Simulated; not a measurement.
```yaml
crystal:
  lattice:
    - [2.92907, 2.92907, 0.00000]
    - [-2.92907, 2.92907, 0.00000]
    - [0.00000, 0.00000, 6.10617]
  atoms:
    - { symbol: Cs, position: [0.00000, 0.00000, 0.00000] }
    - { symbol: Cs, position: [0.50000, 0.50000, 0.50000] }
    - { symbol: H, position: [0.50000, 0.50000, 0.00000] }
    - { symbol: H, position: [0.00000, 0.00000, 0.50000] }
```

Space group I4/mmm; changed on purpose from its base cell (biaxial strain in the a-b plane, c and atoms relaxed: -4.0 %).

Method: DFT LDA, scalar-relativistic, plane waves, PAW.

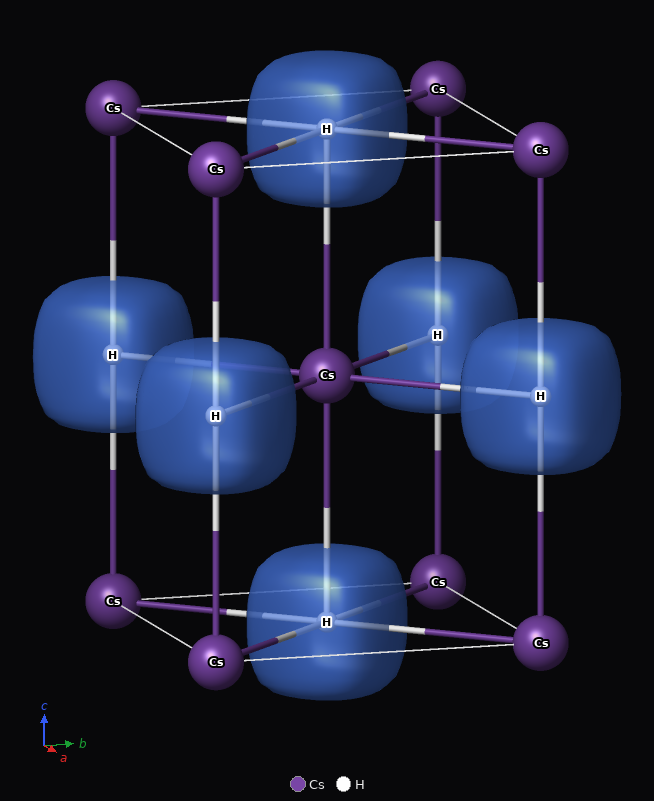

CsH. Isosurface of the ELF at 0.75 (blue), seen slightly off an axis. Core shells and regions of very low density are left out. Sticks mark near contacts.

In a PAW calculation such maps are meaningful between the atoms, not at the nuclei.

**Describe the localisation domains.**

The surface consists of two regions around hydrogen nuclei, counted in one cell of 4 atoms. Any copies at cell faces, edges or corners count once. Profiles from the grid: Cs–H (2.93 Å): the ELF climbs to about 1 towards the hydrogen. Cs–H (3.05 Å): the ELF climbs to about 1 towards the hydrogen.

**Does the calculation make it a metal, or give it a gap?**

It is gapped, with a Kohn–Sham gap of 1.6 eV on the k-point mesh, an upper bound to the gap of this method.

The LDA cell relaxation behind this (4 atoms in its input) took 21 s of wall time on one thread of Arm Neoverse V2, with a peak memory of 0.35 GiB. Launch command: `dft run input.yaml --threads 1 --pin off --max-ram 2560MiB --backend cpu --events-out ev --progress --plain --runs-dir out`. The host was shared with other jobs. The program was a development build.
